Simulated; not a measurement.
# Geometry relaxation, with input and output: CoSi47 (charge −2) (part 5 of 5)

The same run, continued: CoSi47 (defect cell, 48 atoms in the cell, total charge −2); DFT, PBE, plane-wave PAW, default files, scalar-relativistic, spin-polarised; cutoff 420 eV, 3×2×2 k-mesh, Fermi–Dirac smearing of 0.01 eV, collinear spins. The structure derives from an entry of the Crystallography Open Database. It belongs to a series of runs on one base structure; here: Co on a Si site, charge -2, ions relaxed.

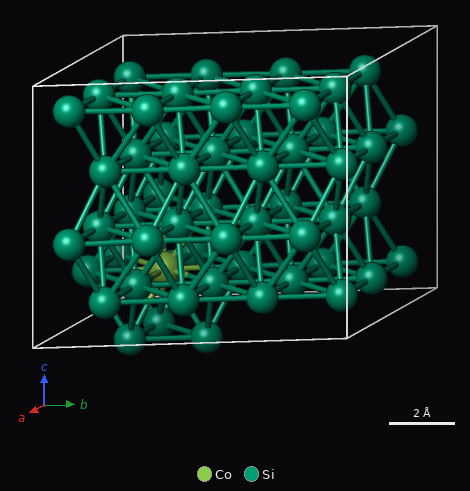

*The geometry at step 4 of the log (ball-and-stick view of the cell of the calculation, seen slightly off an axis; bonded neighbours outside the cell are drawn too).*

Trajectory as extended XYZ, continued:
```
48
Lattice="7.3320 0.0000 0.0000 -4.8880 8.4663 0.0000 0.0000 0.0000 8.3040" Properties=species:S:1:pos:R:3:forces:R:3 step=4 energy=-34936.91182
Co   -0.0056    1.4056    1.0380    0.0008  -0.0063   0.0000
Si   -0.0009    1.4245    5.1900    0.0028   0.0129   0.0000
Si   -1.2144    3.4862    1.0380   -0.0135   0.0142   0.0000
Si   -1.2081    3.5398    5.1900    0.0027   0.0134   0.0000
Si   -2.4513    5.6465    1.0380    0.0000   0.0057   0.0000
Si   -2.4418    5.6554    5.1900   -0.0015   0.0099   0.0000
Si   -3.6988    7.7887    1.0380   -0.0048  -0.0085   0.0000
Si   -3.6678    7.7825    5.1900   -0.0038   0.0108   0.0000
Si    2.3928    1.4081    1.0380    0.0026   0.0092   0.0000
Si    2.4377    1.4235    5.1900    0.0014   0.0110   0.0000
Si    1.2026    3.4823    1.0380    0.0061   0.0128   0.0000
Si    1.2152    3.5303    5.1900    0.0036   0.0108   0.0000
Si   -0.0085    5.6357    1.0380   -0.0072   0.0089   0.0000
Si    0.0052    5.6590    5.1900    0.0003   0.0126   0.0000
Si   -1.2318    7.7768    1.0380   -0.0052   0.0071   0.0000
Si   -1.2254    7.7680    5.1900   -0.0055   0.0007   0.0000
Si    4.9251    1.4065    1.0380   -0.0032   0.0090   0.0000
Si    4.8979    1.4107    5.1900   -0.0040   0.0002   0.0000
Si    3.6676    3.5080    1.0380   -0.0007  -0.0084   0.0000
Si    3.6752    3.5372    5.1900   -0.0019   0.0135   0.0000
Si    2.4425    5.6409    1.0380   -0.0081   0.0057   0.0000
Si    2.4451    5.6503    5.1900   -0.0047  -0.0040   0.0000
Si    1.2303    7.7894    1.0380   -0.0164  -0.0234   0.0000
Si    1.2227    7.7843    5.1900   -0.0055   0.0058   0.0000
Si    1.1965    0.7178    3.0735    0.0041  -0.0039   0.0001
Si    1.1965    0.7178    7.3065    0.0041  -0.0039  -0.0001
Si    0.0034    2.7880    3.0787    0.0031   0.0005   0.0075
Si    0.0034    2.7880    7.3013    0.0031   0.0005  -0.0075
Si   -1.2137    4.9300    3.1076    0.0096   0.0018   0.0022
Si   -1.2137    4.9300    7.2724    0.0096   0.0018  -0.0022
Si   -2.4513    7.0630    3.1053    0.0068  -0.0041   0.0034
Si   -2.4513    7.0630    7.2747    0.0068  -0.0041  -0.0034
Si    3.6683    0.7061    3.1048    0.0031  -0.0059  -0.0033
Si    3.6683    0.7061    7.2752    0.0031  -0.0059   0.0033
Si    2.4431    2.8122    3.1277    0.0008  -0.0067   0.0121
Si    2.4431    2.8122    7.2523    0.0008  -0.0067  -0.0121
Si    1.2226    4.9197    3.1050    0.0075  -0.0067  -0.0052
Si    1.2226    4.9197    7.2750    0.0075  -0.0067   0.0052
Si    0.0084    7.0654    3.1119    0.0022  -0.0058   0.0078
Si    0.0084    7.0654    7.2681    0.0022  -0.0058  -0.0078
Si    6.1364    0.7152    3.0779   -0.0023  -0.0049  -0.0039
Si    6.1364    0.7152    7.3021   -0.0023  -0.0049   0.0039
Si    4.8963    2.8173    3.1248    0.0001  -0.0044   0.0130
Si    4.8963    2.8173    7.2552    0.0001  -0.0044  -0.0130
Si    3.6725    4.9344    3.1055    0.0013  -0.0079  -0.0114
Si    3.6725    4.9344    7.2745    0.0013  -0.0079   0.0114
Si    2.4427    7.0558    3.1214   -0.0037  -0.0137   0.0192
Si    2.4427    7.0558    7.2586   -0.0037  -0.0137  -0.0192
```

Results in brief:

| quantity | value |
| --- | --- |
| outcome | converged |
| electrons treated | 207 |
| free energy | −34936.9118 eV |
| Fermi energy | 15.563 eV |
| net moment of the cell | 0.00 μB |
| integrated absolute moment | 0.00 μB |
| pressure | 44.41 GPa |
| final volume | 515.47 Å³ |
| field gradient V_zz (10²¹ V/m²) | Co 1.63, Si 1.32, Si −0.57, Si −0.41, Si 0.52, Si −0.84, Si 0.32, Si −0.46 (the first 8 of 48 sites) |
| largest force (length of the vector) at the end | 0.029 eV/Å |
| wall time | 3.7 min (CPU time 14 min) |
| peak memory | 2.6 GiB |

Remarks:

Warnings of the run: starting moments were lost or changed; the SCF threshold is looser than advised for the printed stress.

Hardware used: 4 threads of Arm Neoverse V1. The host was shared with other jobs. The program was a development build.
